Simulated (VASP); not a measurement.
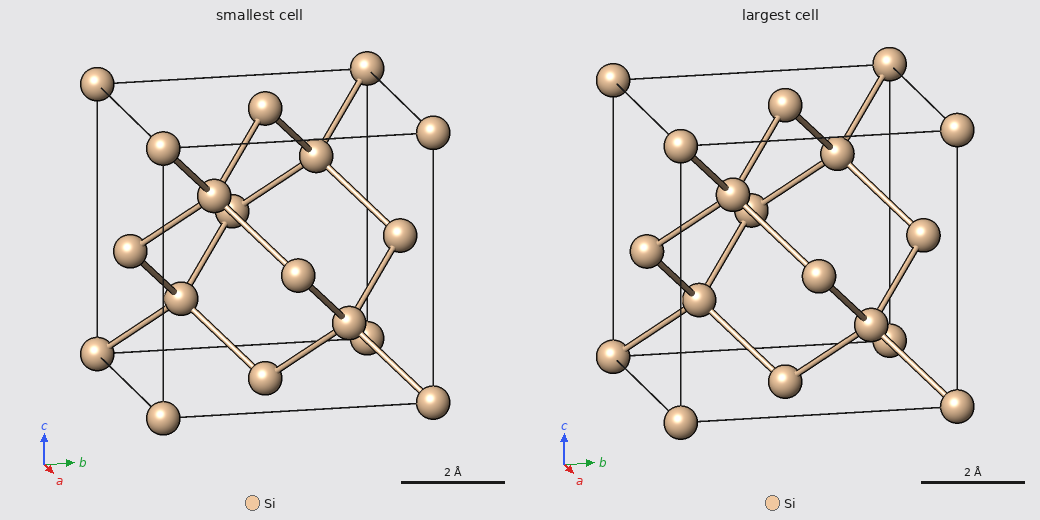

Si, diamond, space group Fd-3m (No. 227), relaxed (cell and atoms, zero pressure) with nine functionals; the smallest and the largest of the relaxed conventional cells are drawn to one scale (sticks follow a distance rule). The start was a structure listed in the Materials Project.

Alike in all runs: VASP 6.6.1; cutoff 600 eV; k mesh 8 × 8 × 8 on the run's cell of 2 atoms; occupations fermi-dirac, width 0.05 eV; no spin polarisation; no spin-orbit coupling. LDA runs use LDA potentials, the others PBE ones.

```tsv
level	volume (Å³/atom)	a (Å)	gap (eV)
PW91	20.45	5.469	0.67
vdW-DF-cx	20.20	5.447	0.60
LDA	19.72	5.403	0.49
revPBE	20.68	5.490	0.71
BLYP	21.21	5.536	0.92
r2SCAN	?	?	?
optB88-vdW	20.45	5.469	0.75
PBEsol	20.08	5.436	0.51
PBE	20.44	5.469	0.65
```

Fill in the row of r2SCAN.

Volume 20.12 Å³/atom; a 5.440 Å; gap 0.82 eV. That is between PBEsol and vdW-DF-cx in volume.

Order the levels by the relaxed volume, smallest first.

LDA (19.72 Å³/atom), PBEsol (20.08 Å³/atom), r2SCAN (20.12 Å³/atom), vdW-DF-cx (20.20 Å³/atom), PBE (20.44 Å³/atom), PW91 and optB88-vdW (20.45 Å³/atom), revPBE (20.68 Å³/atom), BLYP (21.21 Å³/atom). Rows within a few tenths of a per cent can't be told apart.

Gaps are the least found among the computed k-points, which can miss the band edges.

Caveat: rows whose functional differs from that of their potentials carry a shift in pressure and volume, which can reorder them.

Run times: 9 timed runs behind this (inputs of 2 atoms) took 20 s to 2.5 min of wall time each (median 43 s), on one MPI rank of Intel Xeon Platinum 8259CL (Skylake/Cascade Lake). Among them: LDA cell relaxation, 20 s; PW91 cell relaxation, 25 s; PBE cell relaxation, 38 s; BLYP cell relaxation, 59 s; r2SCAN cell relaxation, 72 s; optB88-vdW cell relaxation, 2.5 min. This isn't a like-for-like benchmark. The hosts were shared with other jobs, which can slow a run.
